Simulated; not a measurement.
# Single-point calculation of InAgO$_{2}$

System: InAgO$_{2}$ (R-3m, 4 atoms in the cell).
Method: DFT, SCAN, plane waves, PAW.

The structure derives from an entry of the Crystallography Open Database. The geometry comes from this level: r2SCAN.

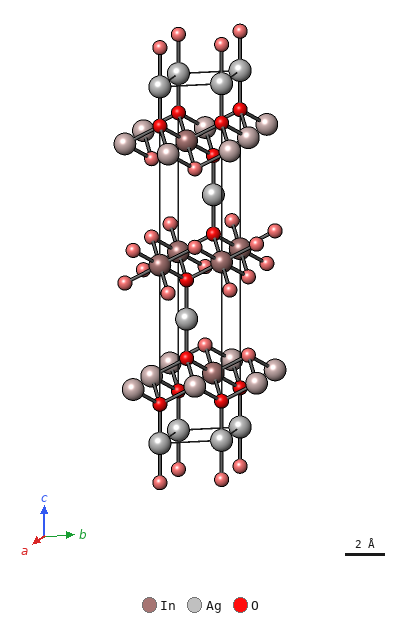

Fig. 1: The structure (ball-and-stick view of the cell 3 times as large as that of the calculation, set on its symmetry axes, seen slightly off an axis; neighbours outside the cell are drawn fainter). Near neighbours in the crystal (not all of them lie inside the picture): In has 6 O at 2.18 Å; Ag has 2 O at 2.08 Å; O has 1 Ag at 2.08 Å and 3 In at 2.18 Å.

## The input
```yaml
crystal:
  lattice:
    - [1.6421288585, 0.9480835385, 6.3169382801]
    - [-1.6421288585, 0.9480835385, 6.3169382801]
    - [0.0, -1.896167077, 6.3169382801]
  atoms:
    - { symbol: In, position: [0.5, 0.5, 0.5] }
    - { symbol: Ag, position: [0.0, 0.0, 0.0] }
    - { symbol: O, position: [0.109969549, 0.109969549, 0.109969549] }
    - { symbol: O, position: [0.890030451, 0.890030451, 0.890030451] }
kpoints:
  mp_grid: { grid: [6, 6, 6] }
hamiltonian:
  xc: scan
scf:
  occupations: { method: fixed }
  n_extra_bands: 5
output:
  forces: true
  stress: true
  eigenvalues: true
```

Hardware: 4 CPU threads, shared host.

Run as:
```bash
dft run input.yaml --threads 4 --pin off --max-ram 3686MiB --backend cpu --events-out ev --progress --plain --runs-dir out
```

## Log
```
Error: YAML parse error: error: line 14 column 7: hamiltonian.xc: unknown variant `scan`, expected one of `lda`, `lda-pw`, `pw92`, `pbe`, `pbesol`, `rpbe`, `revpbe`, `blyp`, `pbe0`, `revpbe0`, `b3lyp`, `b3lyp5`, `hse06`, `wpbeh`, `hiss`, `lc_wpbe`, `cam_b3lyp`, `hf`, `r2scan`, `r2scanh`, `r2scan0`, `r2scan50`
  --> <input>:14:7
   |
12 |   mp_grid: { grid: [6, 6, 6] }
13 | hamiltonian:
14 |   xc: scan
   |       ^ hamiltonian.xc: unknown variant `scan`, expected one of `lda`, `lda-pw`, `pw92`, `pbe`, `pbesol`, `rpbe`, `revpbe`, `blyp`, `pbe0`, `revpbe0`, `b3lyp`, `b3lyp5`, `hse06`, `wpbeh`, `hiss`, `lc_wpbe`, `cam_b3lyp`, `hf`, `r2scan`, `r2scanh`, `r2scan0`, `r2scan50`
15 | scf:
16 |   occupations: { method: fixed }
   |
```

## What the run reported

| quantity | value |
| --- | --- |
| outcome | refused by the program |
| space group (tolerance 0.01 Å) | R-3m (166) |

## Diagnosis

Some settings of this run were drawn to be unusual or wrong. The program refused the input: “YAML parse error: error: line 14 column 7: hamiltonian.xc: unknown variant `scan`, expected one of `lda`, `lda-pw`, `pw92`, `pbe`, `pbesol`, `rpbe`, `revpbe`, `blyp`, `pbe0`, `revpbe0`, `b3lyp`, `b3lyp5`, `hse06`, `wpbeh`, `hiss`, `lc_wpbe`, `cam_b3lyp`, `hf`, `r2scan`, `r2scanh`, `r2scan0`, `r2scan50` --> …”

Time and hardware: the run behind this (4 atoms in its input) lasted 0.01 s of wall time on 4 threads (processor not recorded). The program was a development build.
